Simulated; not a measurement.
## Mending a single-point calculation on AlN

System: AlN (P2₁, 4 atoms in the cell).
Method of run 1: DFT, PBE, plane waves, PAW, PAW set soft_1.

The structure derives from an entry of the Crystallography Open Database. Text and figures count atoms from 1; the logs count them from 0 in places.

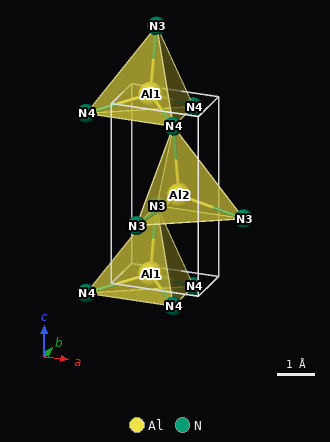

Fig. 1: The structure (polyhedral view of the cell of the calculation, seen slightly off an axis; polyhedra are completed across the faces of the cell; atoms are numbered from 1 in the order of the input).

## Input, run 1
```yaml
crystal:
  lattice:
    - [3.1298889828, 0.0, 0.0]
    - [-1.5649444914, 2.7105633702, 0.0]
    - [0.0, 0.0, 5.0169562961]
  atoms:
    - { symbol: ALx, position: [0.2998125396, 0.6558571057, 0.0017290859] }
    - { symbol: Al, position: [0.7001874604, 0.3441428943, 0.5017290859] }
    - { symbol: "N", position: [0.362980904, 0.6762272166, 0.3832709141] }
    - { symbol: "N", position: [0.637019096, 0.3237727834, 0.8832709141] }
basis:
  ecutwfc: 520.0
kpoints:
  mp_grid: { grid: [9, 9, 6] }
hamiltonian:
  xc: pbe
  pseudopotentials: { kind: paw, paw: { folder: soft_1 } }
scf:
  occupations: { method: gaussian, width: 0.05 }
  max_iter: 100
output:
  forces: true
  eigenvalues: true
  stress: true
```

Command:
```bash
dft run input.yaml --threads 1 --pin off --max-ram 2048MiB --backend cpu --events-out ev --progress --plain --runs-dir out
```

Hardware: 1 thread of Arm Neoverse N1, 98 GiB of memory available, shared host.

## Output (run 1)
```
Error: YAML parse error: error: line 7 column 17: `ALx` is not an element symbol (H … Og, case-exact)
 --> <input>:7:17
  |
5 |     - [0.0, 0.0, 5.0169562961]
6 |   atoms:
7 |     - { symbol: ALx, position: [0.2998125396, 0.6558571057, 0.0017290859] }
  |                 ^ `ALx` is not an element symbol (H … Og, case-exact)
8 |     - { symbol: Al, position: [0.7001874604, 0.3441428943, 0.5017290859] }
9 |     - { symbol: "N", position: [0.362980904, 0.6762272166, 0.3832709141] }
  |
```

> Diagnose this run and give a change of the input that cures it.

A setting was made wrong on purpose: an unknown element (`crystal.atoms[0].symbol`). The program refused the input: “YAML parse error: error: line 7 column 17: `ALx` is not an element symbol (H … Og, case-exact) --> <input>:7:17 | 5 | - [0.0, 0.0, 5.0169562961] 6 | atoms: 7 | - { symbol: ALx, position: [0.2998125396, 0.6558571057, 0.0017290859] } | ^ `ALx` is not an element symbol (H … Og, case-exact) 8 | - { symbol: Al, position: …”

A run of the same system that converges differs from this input as follows (lines with − go, lines with + come):
```diff
-    - { symbol: ALx, position: [0.2998125396, 0.6558571057, 0.0017290859] }
+    - { symbol: Al, position: [0.2998125396, 0.6558571057, 0.0017290859] }
-  max_iter: 100
```

## Output, shortened to warnings, some set-up lines, iterations and results (run 2)
```
Basis set: ecut = 520 eV, 1117 PW (Γ), exchange–correlation on 48×48×80 points (8 copies of the dense FFT grid, shifted against one another)
Symmetry: 2 space group operations
k-points: 164 of 486 (time reversal used)
Initial density: superposition of atomic densities (chi_scale 0.1, normalization cell, long waves kept (reshape's long-wave potential 0.00 eV rms))
[...]
SCF iter   1: F=—  HF=-1851.258788 eV  |F-HF|=—  |Δ(HF+E_count)|=         —  Δρ=1.35e-1  dr2=9.63e0  ethr=3.10e-3  ⟨swp⟩=5.2  Hψ=11873  notcnv=0
SCF iter   2: F=—  HF=-1848.541034 eV  |F-HF|=—  |Δ(HF+E_count)|=    2.72e0  Δρ=3.53e-2  dr2=3.96e-1  ethr=3.10e-3  ⟨swp⟩=3.0  Hψ=5833  notcnv=0
SCF iter   3: F=—  HF=-1848.460562 eV  |F-HF|=—  |Δ(HF+E_count)|=   8.05e-2  Δρ=1.36e-2  dr2=4.72e-2  ethr=2.47e-3  ⟨swp⟩=1.0  Hψ=2168  notcnv=0
SCF iter   4: F=—  HF=-1848.455342 eV  |F-HF|=—  |Δ(HF+E_count)|=   5.22e-3  Δρ=5.41e-4  dr2=6.40e-5  ethr=2.95e-4  ⟨swp⟩=2.1  Hψ=2690  notcnv=0
SCF iter   5: F=—  HF=-1848.455329 eV  |F-HF|=—  |Δ(HF+E_count)|=   1.35e-5  Δρ=7.49e-5  dr2=9.09e-7  ethr=4.00e-7  ⟨swp⟩=2.0  Hψ=3273  notcnv=0
SCF iter   6: F=-1848.455329 eV  HF=-1848.455329 eV  |F-HF|=3.86e-8  |Δ(HF+E_count)|=   5.37e-7  Δρ=1.17e-5  dr2=4.77e-8  ethr=6.25e-10  ⟨swp⟩=5.1  Hψ=10382  notcnv=0
SCF 1 converged in 6 iterations: F = -1848.455329 eV  dr2 = 4.77e-8
SCF converged after 6 iterations
Free energy (F): -1848.455329 eV
Harris-Foulkes:  -1848.455329 eV  (|F-HF|=3.86e-8)
Internal energy: -1848.455329 eV  (E = F + TS)
E sigma→0 (E₀):  -1848.455329 eV
Fermi energy:    8.967331 eV
--- Per-component energies (eV) ---
  E_band       = 28.000885
  E_kinetic    = 311.589123
  E_local      = -423.512120  (includes V_loc(G=0)·N_el)
  E_nonlocal   = 88.901616
  E_hartree    = 156.159559
  E_xc         = -197.614151
  E_vxc        = -213.347373  (∫ρ·V_xc dr)
  E_paw        = -1195.492504  (= ΣΔE_a)
  E_vpaw       = -47.945154  (= ΣTr[D̂ρ^β])
  E_aug_tail   = -0.000048  (compensation charges beyond the density's cutoff)
  E_ewald      = -588.486804
  E_smearing   = -0.000000  (= −TS)
  E_closure    = -0.000000  (closes the sum)
  Σ components = -1848.455329   (vs F -1848.455329, Δ=0.00e0)
--- Forces (eV/Å), atoms counted from 1 ---
  atom   1  Al     0.50990233     0.19276968     0.05138253
  atom   2  Al    -0.50990233    -0.19276968     0.05138253
  atom   3  N     -0.21582127    -0.06192640    -0.05133851
  atom   4  N      0.21582127     0.06192640    -0.05133851
  max |Σ_I F_I| component: 8.80e-5 eV/Å
--- Stress (GPa, compression-positive) ---
       -0.812048      -0.592346       0.000000
       -0.592412       0.065108       0.000000
        0.000000       0.000000       0.134107
  P = ⅓ Tr σ = -0.2043 GPa (-2.043 kbar)
```

## The two runs side by side

```tsv
quantity	run 1	run 2
outcome	refused	converged
free energy per atom (eV)	–	−462.1138
gap on the mesh (eV)	–	3.94
pressure (GPa)	–	−0.20
volume per atom (Å³)	–	10.64
largest force (eV/Å)	–	0.548
SCF iterations	–	6
irreducible k-points	–	164
plane waves at Γ	–	1117
```
